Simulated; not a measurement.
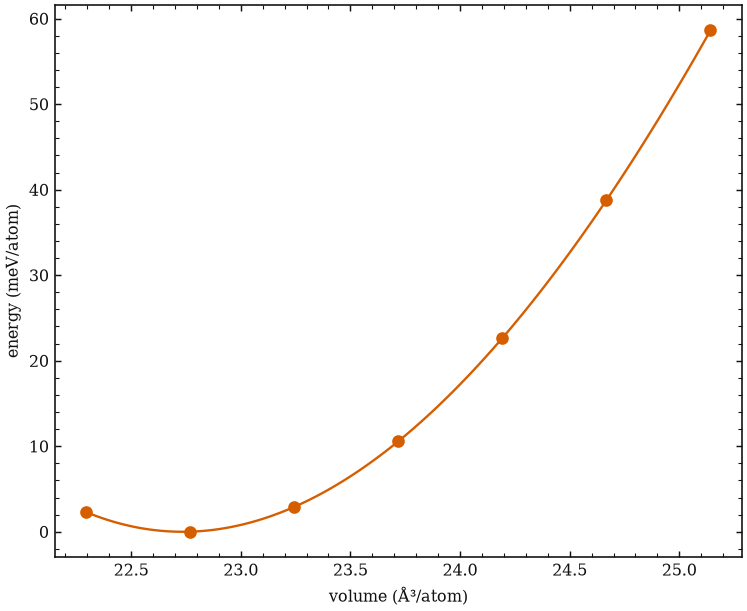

Plotted: energy against volume.

Method: all-electron LAPW DFT, no spin polarisation; energies at scaled volumes of the given cell, shape and fractions fixed, counted from the fit's minimum, third-order Birch-Murnaghan fit. Level: PBE.

> For which of these solids was it computed?
A. Li, Fm-3m (No. 225)
B. Pb, Fm-3m (No. 225)
C. Ir, Fm-3m (No. 225)
D. Zr, Im-3m (No. 229)

D, Zr: energy from −0.01 meV/atom to 58.62 meV/atom, V0 22.73 Å³/atom, B0 84.3 GPa. The others give: Ir, energy from 1 meV/atom to 144 meV/atom, V0 14.48 Å³/atom, B0 349 GPa; Li, energy from 0.05 meV/atom to 10.43 meV/atom, V0 20.23 Å³/atom, B0 13.5 GPa; Pb, energy from 0.27 meV/atom to 56.19 meV/atom, V0 31.88 Å³/atom, B0 39.8 GPa.

For Pb, limits of the calculation: spin-orbit coupling left out, heavy elements.

Cost: 4 timed runs behind this (PBE equation of state) took 5.2 to 58 s of wall time each, on one thread of various Arm Neoverse and Intel Xeon processors. The hosts were shared, so the times are rough. The program was a development build.
